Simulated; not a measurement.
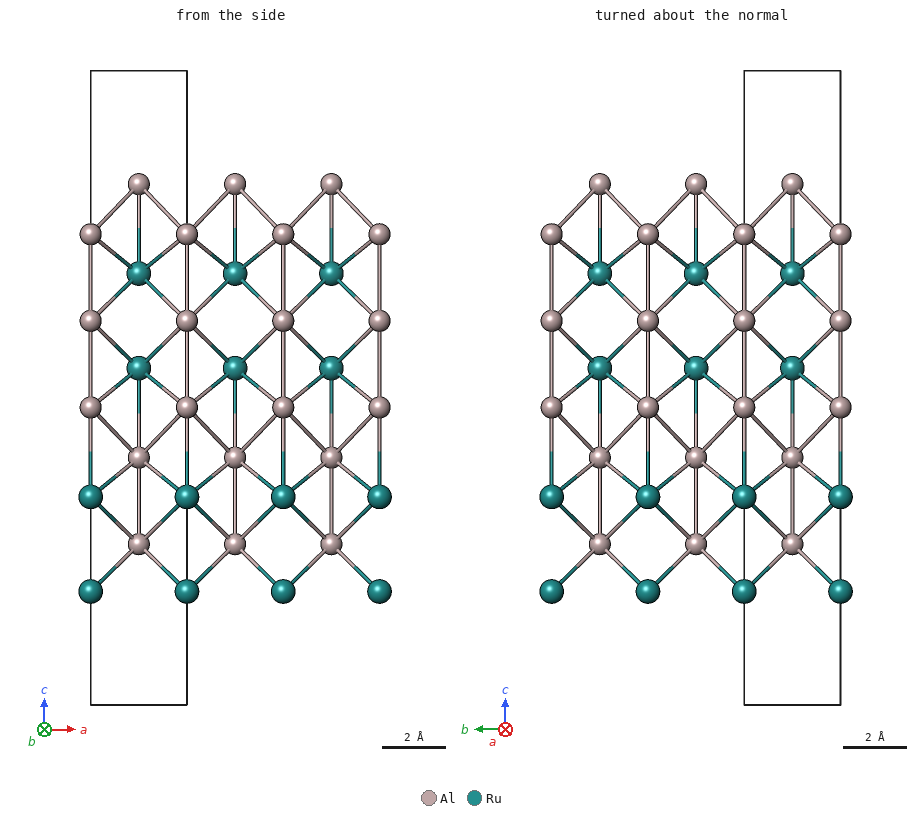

A ball-and-stick picture of a periodic slab, seen from the side and turned about the normal. The surface normal points up in side views; the box is the simulation cell. 3×3 cells are drawn in the plane, with atoms at the edges repeated.

The cell holds 6 Al, 4 Ru.

**Are the two faces alike, and what ends them?**

The top face ends in Al, the bottom face in Ru. The faces differ, so the slab can carry a dipole.

**What is the slab's thickness, atom centre to atom centre?**

About 13 Å from the lowest to the highest atom, with about 7 Å of vacuum to the next image.

**Name the atomic layers in order from the top face down.**

Ten planes: Al / Al / Ru / Al / Ru / Al / Al / Ru / Al / Ru.

Its origin is a structure listed in the Materials Project. The crystal was then opened or pressed together across a cut. The program was used for an electronic-structure calculation on it.

At this level of theory the run's own cell isn't at rest (forces up to 1.0 eV/Å), so its distances can differ from those at equilibrium, the more so the softer the solid.

The r2SCAN single point behind this (10 atoms in its input) needed 77 s of wall time on 2 threads of Arm Neoverse V2, with a peak memory of 1.3 GiB. Command: `dft run input.yaml --threads 2 --pin off --max-ram 5120MiB --backend cpu --events-out ev --progress --plain --runs-dir out`. The host was shared with other jobs. The program was a development build.
